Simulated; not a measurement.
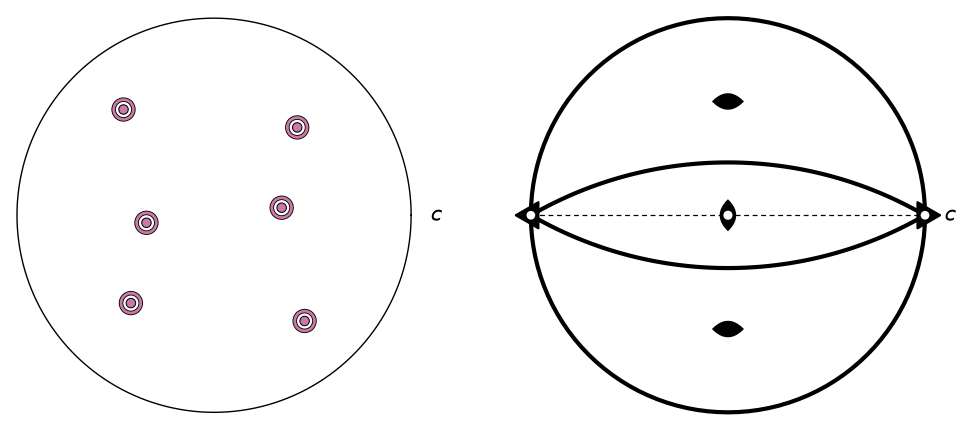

Stereographic projection: filled dots lie in the upper hemisphere, open rings in the lower; heavy lines are mirror planes (a heavy rim: a mirror in the plane of the page); lens, triangle, square and hexagon are 2-, 3-, 4- and 6-fold axes, a lens in an open square is −4, a triangle in an open hexagon −6; thin dashed diameters join the ends of axes that lie in the page; a small open circle marks inversion. The a axis points at the viewer. Left: one general form; right: the symmetry elements. Computed from the symmetry operations of a computed or model structure of composition PtRh.

Q: Identify the point group and its elements.

A: -3m (D3d), order 12, trigonal system: one threefold axis, three twofold axes, three mirror planes, an inversion centre.

Q: Which physical properties does it allow?

A: It is centrosymmetric, so neither piezoelectric nor pyroelectric; it is not chiral.

Timing: the r2SCAN single point behind this (2 atoms in its input) was stopped at its time limit after 64 s of wall time on one thread (processor not recorded). The program was a development build.
